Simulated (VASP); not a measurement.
System: Hg2Cd, space group I4/mmm (No. 139), 3 atoms in the primitive cell, volume scaled by a factor 0.92.

```
Hg Cd
1.0
    -1.99659    1.99659    4.36909
     1.99659   -1.99659    4.36909
     1.99659    1.99659   -4.36909
Hg Cd
2 1
Direct
  0.66672 0.66672 0.00000
  0.33328 0.33328 0.00000
  0.00000 0.00000 0.00000
```

VASP; PBE with MBD dispersion, VASP PAW PBE potentials, release 54 (Hg, Cd), no spin polarisation, no spin-orbit coupling, 9×9×9 k mesh in the self-consistent step, 520 eV cutoff, Methfessel-Paxton smearing of 0.1 eV.

Predict the main features of the density of states.

It is a metal. The density of states at the Fermi level is about 0.81 per eV and cell (mean within 0.25 eV), or 0.27 per atom. By projected weight, the states within 0.3 eV of the Fermi level are Hg s (29 %), Hg p (29 %) and Hg d (14 %). The tallest peak in the window is at −8.9 eV; by projected weight it is Cd d almost alone (inside the spheres).

The density of states was taken on a 14×14×14 mesh with the tetrahedron method. Spin-orbit coupling is left out, which matters for Hg. The cell comes from a database of computed structures, and whether it is the stable form of this composition wasn't checked.

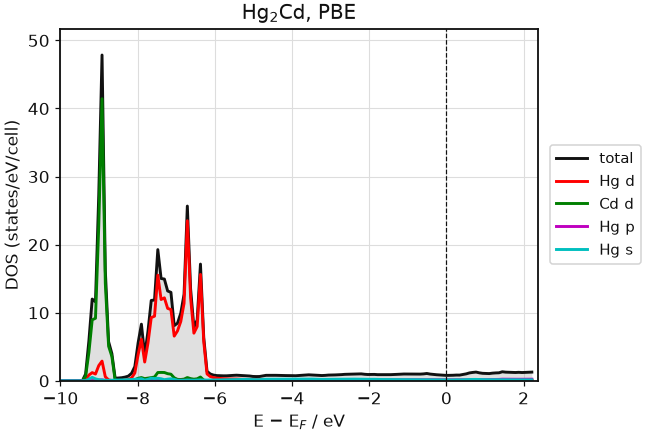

Density of states. Energies are counted from the Fermi level. The partial curves are projected inside the PAW spheres; the rest of the total lies in parts that aren't drawn and between the spheres.

The VASP run behind this (3 atoms in its input) took 3.5 min (wall time) on one MPI rank of Intel Xeon Platinum 8559C (Emerald Rapids). Command: `mpirun -np 1 vasp_std > vasp.out`. The host was shared with other jobs.
